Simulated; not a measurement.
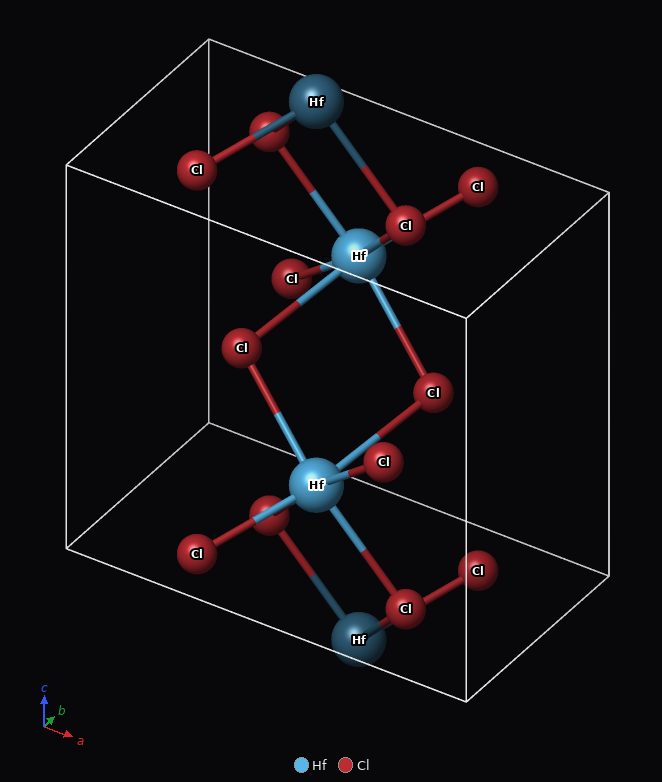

A ball-and-stick rendering, viewed slightly off an axis. The wireframe shows the conventional unit cell. Periodic images bonded to atoms of the box are shown as well, in fainter colours.

Pairs joined by sticks: Cl–Hf up to 3.03 Å (cut-off distances).

### Determine the stoichiometry.

HfCl4. The cell holds 2 Hf, 8 Cl, counting shared atoms by their share.

### Give the crystal system and centring.

Primitive monoclinic.

### Describe the connectivity.

The bonds build HfCl4 chains along [001].

Its origin is a structure listed in the Materials Project. What is shown is the relaxed result from DFT PBE, scalar-relativistic, plane waves, PAW.

Run time: the PBE cell relaxation behind this (10 atoms in its input) took 7.7 min of wall time on 2 threads of AMD EPYC (Zen 3), with a peak memory of 0.95 GiB. The host was shared, and the program was a development build.
